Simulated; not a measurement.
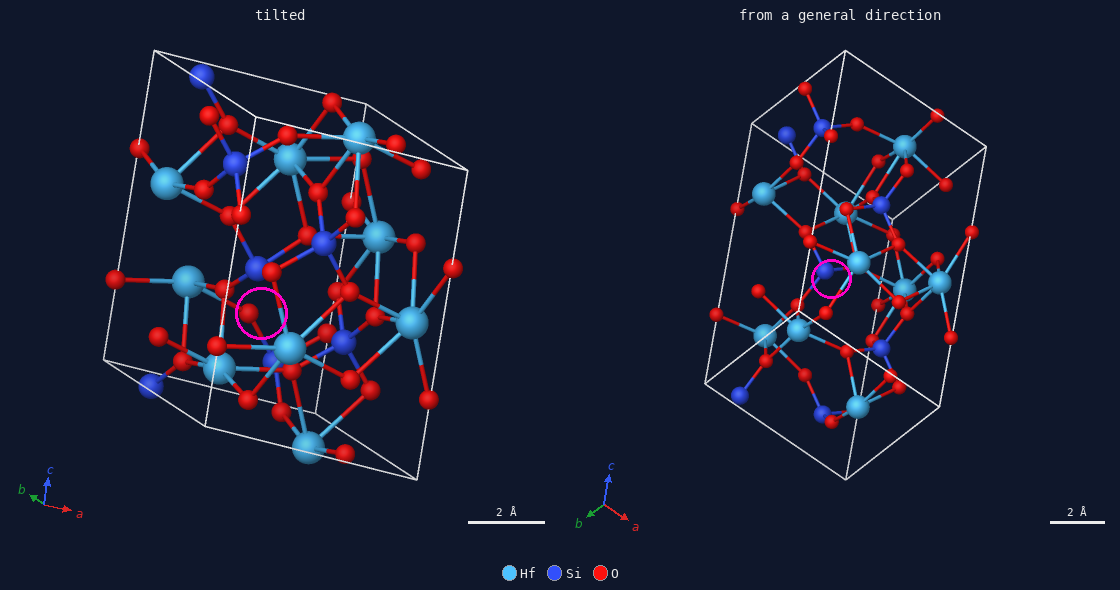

The image is a ball-and-stick drawing of a crystal, viewed slightly off an axis and from a general direction. Thin lines show the supercell, with boundary atoms drawn in all their periodic places. The host is HfSiO$_{4}$, in a cell of 36 sites, and the cell is neutral. A ring marks the defect's site.

What imperfection does the supercell contain?

Answer. An oxygen vacancy. Around the empty site lies one Si at about 1.4 Å.

The calculation used DFT PBEsol, scalar-relativistic, plane waves, PAW, with an energy cutoff of 420 eV, a 2×2×2 mesh of k-points, Gaussian smearing of 0.02 eV, collinear spins.

Does a spin moment come with the defect?

Answer. No net moment in this solution.

The atoms were relaxed in the host's cell with the program, DFT PBEsol, scalar-relativistic, plane waves, PAW.

The PBEsol relaxation behind this (35 atoms in its input) needed 3.7 min (wall time) on 8 threads of Arm Neoverse N1, with a peak memory of 3 GiB. The machine was shared, and the program was a development build.
